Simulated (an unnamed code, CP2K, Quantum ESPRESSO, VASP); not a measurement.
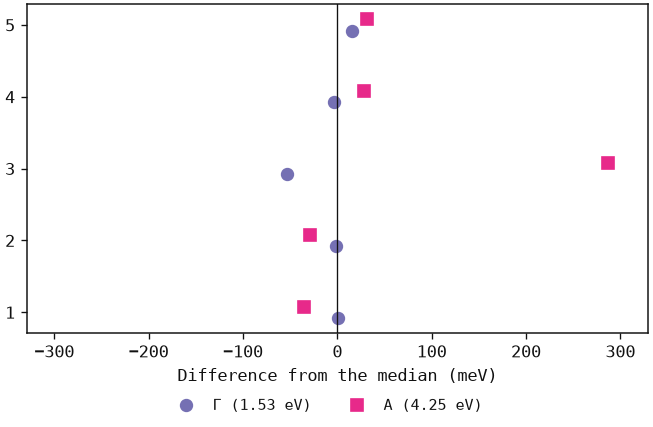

Lowest conduction level at each named k point, counted from the valence-band top at A, for La$_{2}$O$_{3}$, space group P-62m (No. 189), 5 atoms in the cell; a = 6.267 Å, c = 3.300 Å (hexagonal axes). Five runs by four programs used PBE (no spin polarisation, no spin-orbit coupling) on the same cell and 5×5×8 k mesh. The plot shows each result less the median of the plane-wave and all-electron runs, which the legend gives.

> The programs are the unnamed code, unnamed-code LAPW, CP2K, Quantum ESPRESSO and VASP. Which number lies farthest out, and which program is it likely to be?

Number 3, off by +286 meV at A; it is CP2K (local basis). The numbers: 1 the unnamed code; 2 unnamed-code LAPW; 3 CP2K; 4 Quantum ESPRESSO; 5 VASP.

The plane-wave and all-electron programs (unnamed code, unnamed-code LAPW, VASP and Quantum ESPRESSO) agree within 67 meV at these points. CP2K departs by up to +286 meV (at A).

| program | kind | valence electrons | Γ (eV) | A (eV) |
| --- | --- | --- | --- | --- |
| unnamed code | plane waves | 40 | 1.530 | 4.217 |
| unnamed-code LAPW | all-electron | – | 1.528 | 4.224 |
| CP2K | local basis | 40 | 1.475 | 4.539 |
| Quantum ESPRESSO | plane waves | 40 | 1.525 | 4.281 |
| VASP | plane waves | 40 | 1.545 | 4.284 |

Settings. Unnamed-code PAW, 420 eV cutoff, Fermi-Dirac smearing of 0.05 eV (unnamed code). all-electron LAPW, Fermi-Dirac smearing of 0.05 eV (unnamed code). GTH_POTENTIALS La GTH-PBE-q11; POTENTIAL_UZH O GTH-PBE-q6; TZVP-MOLOPT-SR-GTH, TZVP-MOLOPT-PBE-GTH basis, Fermi-Dirac smearing of 0.05 eV (CP2K 2026.2). SSSP 1.3 efficiency PBE, 748 eV cutoff, Fermi-Dirac smearing of 0.05 eV (Quantum ESPRESSO). VASP PAW PBE potentials, release 64 (La, O), 520 eV cutoff, Fermi-Dirac smearing of 0.05 eV (VASP).

Spin-orbit coupling is left out, which matters for La. Semilocal functionals put the empty 4f levels of La too low. LDA, GGA and most meta-GGA functionals understate gaps. The usual form of La2O3 is the A type (P-3m1). CP2K: the basis of atomic orbitals isn't converged, which shifts gaps and empty levels.

Wall-clock times with 5 atoms in the input: PBE single point in the unnamed code (2 runs), 8.3 to 17 s each on 2 to 4 threads. They ran on various Arm Neoverse and Intel Xeon processors. The times give a sense of scale. The hosts were shared, and the unnamed code was a development build. The version of Quantum ESPRESSO was 7.5.
